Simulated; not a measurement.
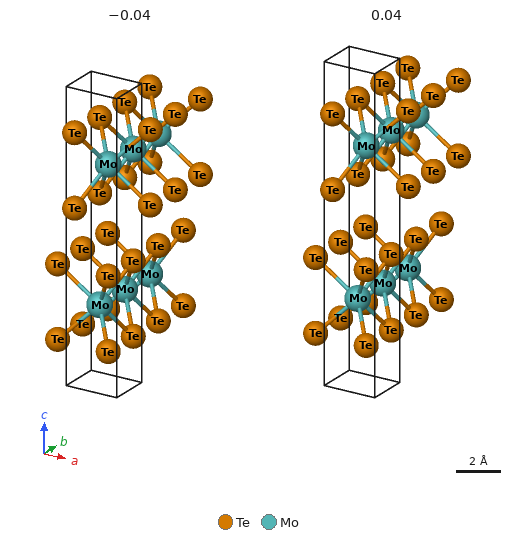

Solid Te₂Mo (set up in P6_3/mmc), under strain along c alone (the other axes held, atoms relaxed), with energies (extrapolated to zero smearing) counted from the relaxed crystal, which is the row at zero. The picture shows the first and the last member. The picture is a ball-and-stick view of the cell of the calculation, repeated 1 × 3 × 1 with one cell outlined, seen slightly off an axis.

Computed with an electronic-structure code: DFT r2SCAN, scalar-relativistic, plane waves, PAW. (plane-wave cutoff 500 eV; k-point mesh 12 × 12 × 2; occupations gaussian; smearing width 0.02 eV; no spin polarisation; atoms relaxed in a fixed cell; force threshold 0.008 eV/Å)

| strain | energy (meV/atom) | a (Å) | c (Å) | band gap (eV) |
| --- | --- | --- | --- | --- |
| −0.04 | 3.73 | 3.563 | 14.143 | 0.86 |
| −0.02 | ? | ? | ? | ? |
| 0.0 | 0.00 | 3.563 | 14.732 | 1.05 |
| 0.02 | 0.54 | 3.563 | 15.027 | 1.07 |
| 0.04 | 1.90 | 3.563 | 15.321 | 1.08 |

### Estimate the missing row from the others, and compare with the calculation.

A parabola through three neighbouring rows (−0.04, 0.0, 0.02) gives, with Lagrange weights, (0.3333)(3.73) + (1.0000)(0.00) + (−0.3333)(0.54) = 1.06 meV/atom. The calculation gives 0.81 meV/atom (a = 3.563 Å, c = 14.437 Å). The estimate is 0.25 meV/atom too high. For the gap a parabola through the rows −0.04, 0.0, 0.02 gives 0.98 eV, and the calculation 0.96 eV (semilocal gaps, lower than measured ones as a rule). From the first member to the last: Mo–Te 2.723 → 2.728 Å.

The whole series:

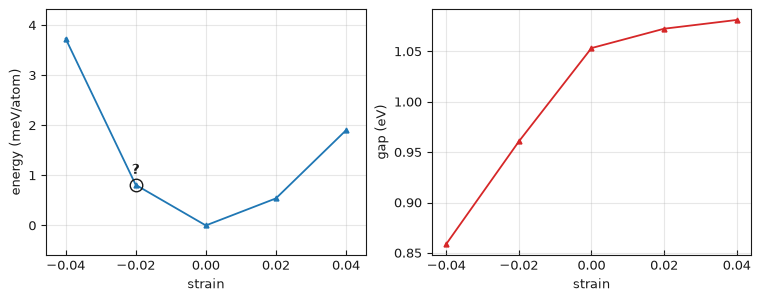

Limits of the set-up: without a dispersion correction the spacing of layers or molecules that only dispersion holds together is unreliable.

Wall times with 6 atoms in the input, where recorded: r2SCAN single point, 39 s; r2SCAN relaxation (4 runs), 3.8 to 4.1 min each. They ran on one thread of Intel Xeon Platinum 8259CL (Skylake/Cascade Lake). Launch command: `dft run input.yaml --threads 1 --pin off --max-ram 2560MiB --backend cpu --events-out ev --progress --plain --runs-dir out`. This isn't a like-for-like benchmark. The hosts were shared with other jobs. The program was a development build.
